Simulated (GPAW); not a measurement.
# SrGaGeH (P3m1) in GPAW: convergence with plane-wave cutoff (eV)

Aim: find how far plane-wave cutoff (eV) must go before the results for SrGaGeH settle, at PBE. This setting moves, with any that are tied to it; all else stays.

All numbers are computed with GPAW 26.7.0; they aren't measurements. Logs are shortened: lines on timing, memory, paths and dates and some standing lists are left out, and cuts for length are marked. The log counts tension as positive stress, the text compression.

### 1 The structure

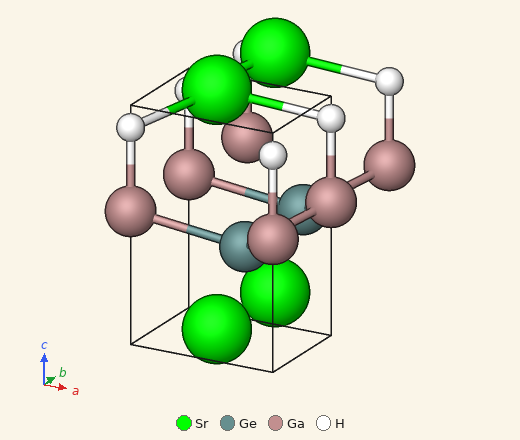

The structure, seen slightly off an axis (strontium green, germanium teal, gallium pink, hydrogen white).

### 2 With plane-wave cutoff (eV) 200

Contents of run.py:

```python
from ase.dft.bandgap import bandgap
from ase.io import read, write
from ase.units import GPa
from gpaw import GPAW, PW

atoms = read('POSCAR')

calc = GPAW(mode=PW(200),
            xc='PBE',
            kpts={'size': (6, 6, 4), 'gamma': True},
            occupations={'name': 'fermi-dirac', 'width': 0.05},
            nbands=20,
            convergence={'density': 1e-05, 'energy': 1e-05},
            maxiter=100,
            txt='gpaw.txt')
atoms.calc = calc
energy = atoms.get_potential_energy()
forces = atoms.get_forces()
stress = atoms.get_stress()
calc.write('gs.gpw')
write('result.traj', atoms)
print(f'Energy: {energy:.6f} eV')
print('Forces (eV/A):')
print(forces.round(4))
print('Stress (GPa):', (stress / GPa).round(3))
print('Fermi level:', round(calc.get_fermi_level(), 4), 'eV')
print(f'Gap: {bandgap(calc)[0]:.4f} eV, direct: {bandgap(calc, direct=True)[0]:.4f} eV')
```

Contents of POSCAR:

```
SrGaGeH
1.0
    4.2502000000      0.0000000000      0.0000000000
   -2.1251000000      3.6807811712      0.0000000000
    0.0000000000      0.0000000000      5.0207000000
Sr Ge Ga H
1 1 1 1
Direct
    0.3333333333      0.6666666667      0.0000000000
    0.6666666667      0.3333333333      0.4352000000
    0.0000000000      0.0000000000      0.5567000000
    0.0000000000      0.0000000000      0.9067000000
```

Potentials or basis: GPAW PAW data sets (gpaw-data 1.2.1), pw.

Launch:

```console
OMP_NUM_THREADS=1 python run.py
```

gpaw.txt:

```text
__  _  _
 | _ |_)|_||  |
 |__||  | ||/\| - 26.7.0

Input parameters:
  mode=PW(ecut=200.0),
  convergence={'density': 1e-05, 'energy': 1e-05},
  kpts=MonkhorstPack(size=(6, 6, 4), gamma=True),
  maxiter=100,
  nbands=20,
  occupations=Occupations(name='fermi-dirac', width=0.05),
  xc=XC(name='PBE')

Diagonalizing LCAO Hamiltonian
Converting LCAO to pw mode

       H

       Ga    Ge

         Sr

Atoms  # Å, Bohr magnetons
|   | symbol |         x |        y |        z |    initial magnetic moments |
|---|--------|-----------|----------|----------|-----------------------------|
| 0 |     Sr | -0.000000 | 2.453854 | 0.000000 | ( 0.0000,  0.0000,  0.0000) |
| 1 |     Ge |  2.125100 | 1.226927 | 2.185009 | ( 0.0000,  0.0000,  0.0000) |
| 2 |     Ga |  0.000000 | 0.000000 | 2.795024 | ( 0.0000,  0.0000,  0.0000) |
| 3 |      H |  0.000000 | 0.000000 | 4.552269 | ( 0.0000,  0.0000,  0.0000) |

Unit cell  # Å
| periodic |         x |        y |        z |  lengths |     angles |
|----------|-----------|----------|----------|----------|------------|
|      yes |  4.250200 | 0.000000 | 0.000000 | 4.250200 |  90.000000 |
|      yes | -2.125100 | 3.680781 | 0.000000 | 4.250200 |  90.000000 |
|      yes |  0.000000 | 0.000000 | 5.020700 | 5.020700 | 120.000000 |

Number of symmetries: 6
Symmetry operations  # r_c * U_cc + t_c -> r_c
|   | kind |            matrix            |
|---|------|------------------------------|
| 0 |  σ   |  1, 1, 0,  0,-1, 0,  0, 0, 1 |
| 1 |  E   |  1, 0, 0,  0, 1, 0,  0, 0, 1 |
| 2 |  C3  |  0, 1, 0, -1,-1, 0,  0, 0, 1 |
| 3 |  σ   |  0,-1, 0, -1, 0, 0,  0, 0, 1 |
| 4 |  σ   | -1, 0, 0,  1, 1, 0,  0, 0, 1 |
| 5 |  C3  | -1,-1, 0,  1, 0, 0,  0, 0, 1 |

BZ-sampling:
  Number of BZ points: 144
  Number of IBZ points: 24

  Monkhorst-Pack size: [6, 6, 4]
  Monkhorst-Pack shift: [0.08333333333333333, 0.08333333333333333, 0.125]

K-points  # in reciprocal-cell coordinates
|     |                                coordinates |     weight |
|-----|--------------------------------------------|------------|
|   0 | (  0.00000000,   0.00000000,   0.00000000) | 0.00694444 |
|   1 | (  0.00000000,   0.00000000,   0.25000000) | 0.01388889 |
|   2 | (  0.00000000,   0.00000000,   0.50000000) | 0.00694444 |
|   3 | (  0.16666667,   0.00000000,  -0.25000000) | 0.04166667 |
|   4 | (  0.16666667,   0.00000000,   0.00000000) | 0.04166667 |
|   5 | (  0.16666667,   0.00000000,   0.25000000) | 0.04166667 |
|   6 | (  0.16666667,   0.00000000,   0.50000000) | 0.04166667 |
|   7 | (  0.33333333,  -0.16666667,   0.00000000) | 0.04166667 |
|   8 | (  0.33333333,  -0.16666667,   0.25000000) | 0.08333333 |
|   9 | (  0.33333333,  -0.16666667,   0.50000000) | 0.04166667 |
| ... |                                            |            |
|  23 | (  0.50000000,   0.50000000,   0.50000000) | 0.02083333 |

Plane wave coefficients: 522
Cutoff: 200.0 eV

Spin-components: 1 (collinear spins)
Bands:           20
Projectors:      18
Spin-degeneracy: 2
Datatype:        complex128

Parallelization:
  kpt:    1
  domain: 1
  band:   1

Density:
  Valence electrons: 18.0
  Components: 1
  Grid points: [14 14 18]
  Charge: 0.0  # |e|

Potential:
  Grid points: [14 14 18]

species:
  Sr:
    name:    Strontium
    Z:       38.0
    valence: 10
    core:    28
    charge:  0.0  # [|e|]
    compensation charges:
      type: gauss
      rc: 0.40  # [Å]
      lmax: 2
    cutoffs:
      filter: 2.39  # [Å]
      core: 1.85  # [Å]
    projectors
    | kind |    occ | energy [eV] | rcut [Å] |
    |------|--------|-------------|----------|
    |   4s |  2.000 |     -40.883 |    1.291 |
    |   5s |  2.000 |      -3.525 |    1.291 |
    |   4p |  6.000 |     -22.826 |    1.291 |
    |    p |        |       4.386 |    1.291 |
    |    d |        |       0.000 |    1.254 |

    Using partial waves for Sr as LCAO basis

  Ge:
    name:    Germanium
    Z:       32.0
    valence: 4
    core:    28
    charge:  0.0  # [|e|]
    compensation charges:
      type: gauss
      rc: 0.32  # [Å]
      lmax: 2
    cutoffs:
      filter: 1.77  # [Å]
      core: 3.42  # [Å]
    projectors
    | kind |    occ | energy [eV] | rcut [Å] |
    |------|--------|-------------|----------|
    |   4s |  2.000 |     -11.726 |    1.005 |
    |   4p |  2.000 |      -3.896 |    1.005 |
    |    s |        |      15.485 |    1.005 |
    |    p |        |      23.315 |    1.005 |
    |    d |        |       0.000 |    1.005 |

    Using partial waves for Ge as LCAO basis

  Ga:
    name:    Gallium
    Z:       31.0
    valence: 3
    core:    28
    charge:  0.0  # [|e|]
    compensation charges:
      type: gauss
      rc: 0.37  # [Å]
      lmax: 2
    cutoffs:
      filter: 2.06  # [Å]
      core: 4.17  # [Å]
    projectors
    | kind |    occ | energy [eV] | rcut [Å] |
    |------|--------|-------------|----------|
    |   4s |  2.000 |      -8.945 |    1.164 |
    |   4p |  1.000 |      -2.580 |    1.164 |
    |    s |        |      18.266 |    1.164 |
    |    p |        |      24.631 |    1.164 |
    |    d |        |       0.000 |    1.164 |

    Using partial waves for Ga as LCAO basis

  H:
    name:    Hydrogen
    Z:       1.0
    valence: 1
    core:    0
    charge:  0.0  # [|e|]
    compensation charges:
      type: gauss
      rc: 0.15  # [Å]
      lmax: 2
    cutoffs:
      filter: 0.85  # [Å]
      core: 0.53  # [Å]
    projectors
    | kind |    occ | energy [eV] | rcut [Å] |
    |------|--------|-------------|----------|
    |   1s |  1.000 |      -6.494 |    0.476 |
    |    s |        |      20.717 |    0.476 |
    |    p |        |       0.000 |    0.476 |

    Using partial waves for H as LCAO basis

Reference energy: -196491.569552  # eV

eigensolver:
  PPCG
  Converge bands: occupied
  niter=2

density mixing:
  MSR1-Mixer
  Pratt-step length: 0.05
  Maximum mixing coefficient: 0.75
  Old densities: 10
  SVD Regularization: 0.005
  Good broyden scale: 1.0
  Trust region scale: 1.0
  Backstep threshold: 4.0
  History deletion threshold: 6.0
  Fourier metric: weight=20.0, sigma=0.015

occupation numbers:
  Fermi-Dirac:
    width: 0.0500  # eV

poisson solver:
  ecut: 1600.0  # eV

xc functional:
  name: PBE with 2 nearest neighbor stencil

convergence criteria:
[... 6 lines left out ...]
|iter     | |      energy | eigst |  dens |
|---------|-|-------------|-------|-------|
|iter:   1| |  -14.114394 | -0.30 |       |
|iter:   2| |  -14.081894 | -2.32 | -1.03 |
|iter:   3| |  -13.843301 | -2.24 | -1.07 |
|iter:   4| |  -13.839125 | -3.46 | -1.61 |
|iter:   5| |  -13.839548 | -4.82 | -2.14 |
|iter:   6| |  -13.839658 | -5.67 | -2.57 |
|iter:   7| |  -13.839662c| -7.22 | -3.50 |
|iter:   8| |  -13.839664c| -7.99c| -3.84 |
|iter:   9| |  -13.839664c| -7.64c| -4.45 |
|iter:  10| |  -13.839664c| -8.57c| -5.12c|

Converged in 10 steps
Energy contributions relative to reference atoms: (reference = -196491.569552)

Energy contributions:
  Kinetic:          31.134575
  Coulomb:         -25.559163
  Zero:              0.012819
  External:          0.000000
  Xc:              -19.427814
  Entropy:          -0.000161
  Spinorbit:         0.000000
  ----------------------------
  Free energy:     -13.839744
  Extrapolated:    -13.839664

dipole moment: (-7.851581, -10.429394, -18.928221)  # |e|*Ang

Fermi level: 6.025
Eigenvalues  # (at kpt = [0.000, 0.000, 0.000])
| band index |      eig [eV] | occ [0-2] |
|------------|---------------|-----------|
|          0 |       -29.609 |     2.000 |
|          1 |       -11.730 |     2.000 |
|          2 |       -11.549 |     2.000 |
|          3 |       -11.549 |     2.000 |
|          4 |        -4.551 |     2.000 |
|          5 |         0.931 |     2.000 |
[... 9 lines left out ...]
|         15 |        10.237 |     0.000 |
|         16 |        10.237 |     0.000 |
|        ... |               |           |
|         19 |        14.576 |     0.000 |

Gap: 0.429 eV
Transition (v -> c):
  (s=0, k=2, n=8, [0.00, 0.00, 0.50]) -> (s=0, k=2, n=9, [0.00, 0.00, 0.50])
No difference between direct/indirect transitions

Forces  # eV/Ang
|        x |        y |        z |
|----------|----------|----------|
| -0.00000 |  0.00000 | -0.00938 |  # Sr   0
|  0.00000 | -0.00000 | -0.02518 |  # Ge   1
| -0.00000 |  0.00000 | -0.21802 |  # Ga   2
|  0.00000 |  0.00000 |  0.25270 |  # H    3

Stress tensor  # eV/Ang^3
|        x |        y |        z |
|----------|----------|----------|
| 0.004740 | 0.000000 | 0.000000 |
| 0.000000 | 0.004740 | 0.000000 |
| 0.000000 | 0.000000 | 0.004438 |

# Writing to gs.gpw (mode='')
```

Wall time 7.2 s (1 thread of Arm Neoverse V1, shared host); peak memory 0.13 GiB.

What came out:

```yaml
Free_energy: -13.8397 eV
Pressure: -0.7 GPa
Largest_force: 0.253 eV/Å
Band_gap_on_the_k_mesh: 0.43 eV, direct
```

### 3 With plane-wave cutoff (eV) 250

Changes to run.py since step 2:

```diff
@@ -7,3 +7,3 @@
 
-calc = GPAW(mode=PW(200),
+calc = GPAW(mode=PW(250),
             xc='PBE',
```

POSCAR is that of step 2.

Potentials or basis: GPAW PAW data sets (gpaw-data 1.2.1), pw.

Launch:

```console
OMP_NUM_THREADS=1 python run.py
```

Wall time 7.8 s (1 thread of Arm Neoverse V1, shared host); peak memory 0.14 GiB.

Results:

| Item | Value |
| --- | --- |
| Free energy | -14.0922 eV |
| Pressure | -0.4 GPa |
| Largest force | 0.235 eV/Å |
| Band gap on the k mesh | 0.45 eV, direct |

### 4 With plane-wave cutoff (eV) 300

Changes to run.py since step 3:

```diff
@@ -7,3 +7,3 @@
 
-calc = GPAW(mode=PW(250),
+calc = GPAW(mode=PW(300),
             xc='PBE',
```

POSCAR is that of step 3.

Launch:

```console
OMP_NUM_THREADS=1 python run.py
```

Run time: 12 s. Hardware: 1 thread of Arm Neoverse V1, shared host; peak memory 0.14 GiB.

Results:

* Free energy: -14.2125 eV
* Pressure: 0.2 GPa
* Largest force: 0.228 eV/Å
* Band gap on the k mesh: 0.45 eV, direct

### 5 With plane-wave cutoff (eV) 350

Changes to run.py since step 4:

```diff
@@ -7,3 +7,3 @@
 
-calc = GPAW(mode=PW(300),
+calc = GPAW(mode=PW(350),
             xc='PBE',
```

POSCAR is that of step 4.

Launch:

```console
OMP_NUM_THREADS=1 python run.py
```

Wall time 12 s (1 thread of Arm Neoverse V1, shared host); peak memory 0.15 GiB.

Results:

| Property | Result |
| --- | --- |
| Free energy | -14.2622 eV |
| Pressure | 0.4 GPa |
| Largest force | 0.223 eV/Å |
| Band gap on the k mesh | 0.46 eV, direct |

### 6 With plane-wave cutoff (eV) 400

Changes to run.py since step 5:

```diff
@@ -7,3 +7,3 @@
 
-calc = GPAW(mode=PW(350),
+calc = GPAW(mode=PW(400),
             xc='PBE',
```

POSCAR is that of step 5.

Potentials or basis: GPAW PAW data sets (gpaw-data 1.2.1), pw.

Launch:

```console
OMP_NUM_THREADS=1 python run.py
```

Run time: 13 s. Hardware: 1 thread of Arm Neoverse V1, shared host; peak memory 0.16 GiB.

What came out:

```yaml
Free_energy: -14.2913 eV
Pressure: 0.5 GPa
Largest_force: 0.218 eV/Å
Band_gap_on_the_k_mesh: 0.46 eV, direct
```

### 7 With plane-wave cutoff (eV) 500

Changes to run.py since step 6:

```diff
@@ -7,3 +7,3 @@
 
-calc = GPAW(mode=PW(400),
+calc = GPAW(mode=PW(500),
             xc='PBE',
```

POSCAR is that of step 6.

Launch:

```console
OMP_NUM_THREADS=1 python run.py
```

Run time: 21 s. Hardware: 1 thread of Arm Neoverse V1, shared host; peak memory 0.17 GiB.

Results (log left out):

```yaml
Free_energy: -14.3219 eV
Pressure: 0.6 GPa
Largest_force: 0.213 eV/Å
Band_gap_on_the_k_mesh: 0.46 eV, direct
```

### 8 With plane-wave cutoff (eV) 600

Changes to run.py since step 7:

```diff
@@ -7,3 +7,3 @@
 
-calc = GPAW(mode=PW(500),
+calc = GPAW(mode=PW(600),
             xc='PBE',
```

POSCAR is that of step 7.

Launch:

```console
OMP_NUM_THREADS=1 python run.py
```

Wall time 23 s (1 thread of Arm Neoverse V1, shared host); peak memory 0.19 GiB.

It converged, with:

| Item | Value |
| --- | --- |
| Free energy | -14.3330 eV |
| Pressure | 0.7 GPa |
| Largest force | 0.210 eV/Å |
| Band gap on the k mesh | 0.47 eV, direct |

### 9 With plane-wave cutoff (eV) 800

Changes to run.py since step 8:

```diff
@@ -7,3 +7,3 @@
 
-calc = GPAW(mode=PW(600),
+calc = GPAW(mode=PW(800),
             xc='PBE',
```

POSCAR is that of step 8.

Potentials or basis: GPAW PAW data sets (gpaw-data 1.2.1), pw.

Launch:

```console
OMP_NUM_THREADS=1 python run.py
```

Wall time 37 s (1 thread of Arm Neoverse V1, shared host); peak memory 0.23 GiB.

It converged, with:

| Item | Value |
| --- | --- |
| Free energy | -14.3382 eV |
| Pressure | 0.7 GPa |
| Largest force | 0.210 eV/Å |
| Band gap on the k mesh | 0.47 eV, direct |

### 10 With plane-wave cutoff (eV) 1000

Changes to run.py since step 9:

```diff
@@ -7,3 +7,3 @@
 
-calc = GPAW(mode=PW(800),
+calc = GPAW(mode=PW(1000),
             xc='PBE',
```

POSCAR is that of step 9.

Launch:

```console
OMP_NUM_THREADS=1 python run.py
```

Run time: 43 s. Hardware: 1 thread of Arm Neoverse V1, shared host; peak memory 0.27 GiB.

The run converged. Its results:

- Free energy: -14.3390 eV
- Pressure: 0.7 GPa
- Largest force: 0.210 eV/Å
- Band gap on the k mesh: 0.47 eV, direct

### 11 Summary

```tsv
plane-wave cutoff (eV)	energy less the tightest run, at zero smearing (meV/atom)	pressure (GPa)	largest force (eV/Å)	gap on the mesh (eV)	SCF cycles	CPU time (s)	peak memory (GiB)
200	124.82	-0.74	0.253	0.429	10	7.2	0.13
250	61.70	-0.39	0.235	0.447	10	7.8	0.14
300	31.64	0.22	0.228	0.454	10	12	0.14
350	19.19	0.42	0.223	0.460	10	12	0.15
400	11.93	0.49	0.218	0.462	10	13	0.16
500	4.27	0.61	0.213	0.465	10	21	0.17
600	1.49	0.68	0.210	0.465	10	23	0.19
800	0.20	0.72	0.210	0.465	10	37	0.23
1000	0.00	0.73	0.210	0.465	10	43	0.27
```

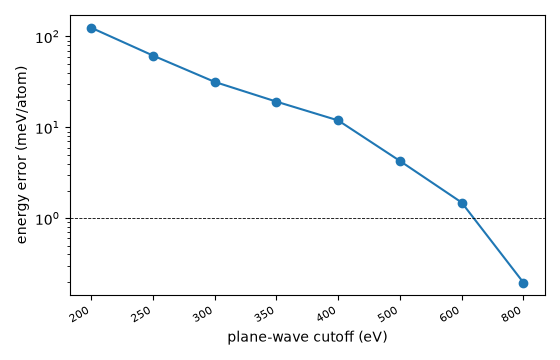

Size of the energy error against the tightest run, which is left out; errors under 0.01 meV/atom are drawn at 0.01, and the dashed line marks 1 meV/atom.

Against the tightest run, the energy stays within 1 meV/atom from 800 on; the pressure stays within 0.1 GPa from 600 on; the largest force stays within 0.005 eV/Å from 500 on; the gap on the mesh stays within 0.01 eV from 350 on. The tightest run that finished is the yardstick and may itself not be fully converged.
